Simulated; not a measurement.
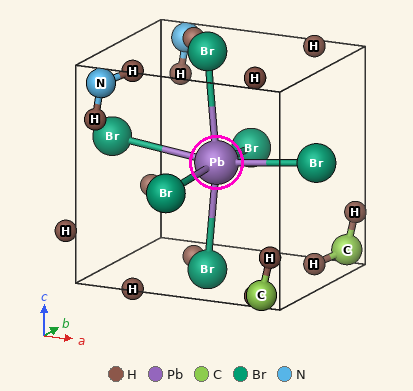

Crystal structure, ball-and-stick style, seen slightly off an axis. The outline marks the conventional unit cell.

Cell: a = 5.934 Å, b = 5.873 Å, c = 5.988 Å, α = 90.00°, β = 91.96°, γ = 90.00°.

The composition is H$_{6}$PbCBr$_{3}$N.

Q: Space group?

A: Pm (No. 6).

Q: Describe the circled atom and its bonds.

A: It is the only lead atom in the cell, bonded to six Br in a distorted octahedral arrangement at about 2.9 to 3.1 Å.

The model was built from a structure listed in the Materials Project. Earlier steps of the study may have refined or changed the cell and positions. It was the input of a calculation with the program.

Time and hardware: the PBE band structure behind this (12 atoms in its input) took 21 s of wall time on one NVIDIA H100 GPU, with 2 threads of AMD EPYC 7R13 (Zen 3). The host was shared, so the time is rough. The program was a development build.
